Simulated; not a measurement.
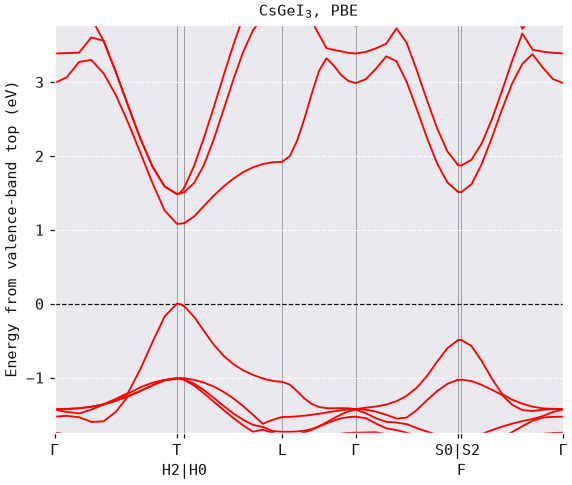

Band structure. Energies are counted from the top of the valence band.

Structure: CsGeI$_{3}$, space group R3m (No. 160), 5 atoms in the cell.

Method: DFT, PBE, plane waves, PAW, no spin polarisation, 4×4×4 k mesh, 420 eV cutoff.

Question: Metal, semiconductor or insulator, and what is the gap?

Answer: The material is gapped. The gap along this path is 1.08 eV and direct: both edges lie at T.

Question: What are the direct gaps at Γ, T and L?

Answer: The direct gaps are 4.41 eV at Γ, 1.08 eV at T and 2.98 eV at L.

Spin-orbit coupling is left out, which matters for I.

Time and hardware: the PBE band structure behind this (5 atoms in its input) needed 40 s of wall time on one thread of AMD EPYC 7R13 (Zen 3). The host was shared with other jobs. The program was a development build.
